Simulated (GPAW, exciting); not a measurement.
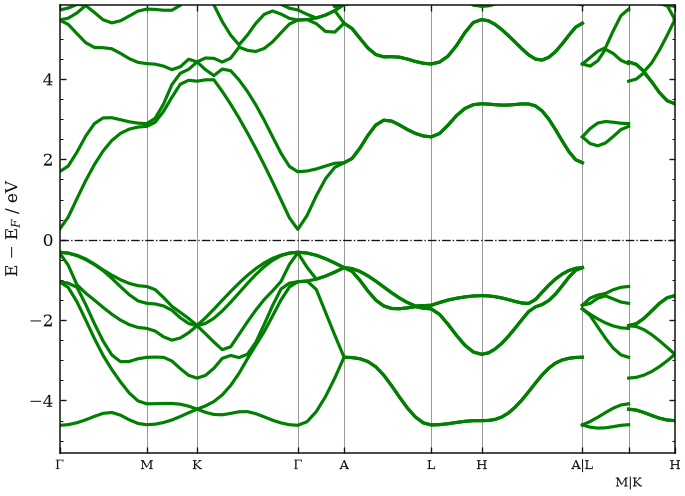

Band structure. Energies are counted from the Fermi level.

Q: Which system does the plot belong to?
A. Au3Cu, space group Pm-3m, 4 atoms in the cell, volume scaled by a factor 0.88 (cubic a = 3.814 Å); PBEsol
B. wurtzite CdSe, space group P6_3mc, 4 atoms in the cell (a = 4.300 Å, c = 7.020 Å (hexagonal axes)); PBEsol
C. rocksalt PbS, space group Fm-3m, 2 atoms in the primitive cell (cubic a = 5.684 Å); LDA+SOC

A: B. The material is gapped. The gap along this path is 0.57 eV and direct: both edges lie at Γ. Two bands meet at the valence-band top at Γ: it is doubly degenerate (spin aside). The next level lies only 0.02 eV lower. The top valence band spans 1.8 eV and the lowest conduction band 3.9 eV. A hexagonal (primitive) lattice: the path Γ–M–K–Γ–A–L–H–A|L–M|K–H runs through the special points of its Brillouin zone.

Method: PBEsol, PAW data sets generated in the run's folder for this functional, no spin polarisation, no spin-orbit coupling, 5×5×3 k mesh, 600 eV cutoff, Fermi-Dirac smearing of 0.05 eV (GPAW 26.7.0).

Spin-orbit coupling is left out, which matters for Se. LDA, GGA and most meta-GGA functionals understate gaps.

Timing: wall time on one thread, PBEsol band structure in GPAW (4 atoms), 2.5 min. The hosts were shared with other jobs, which can slow a run.
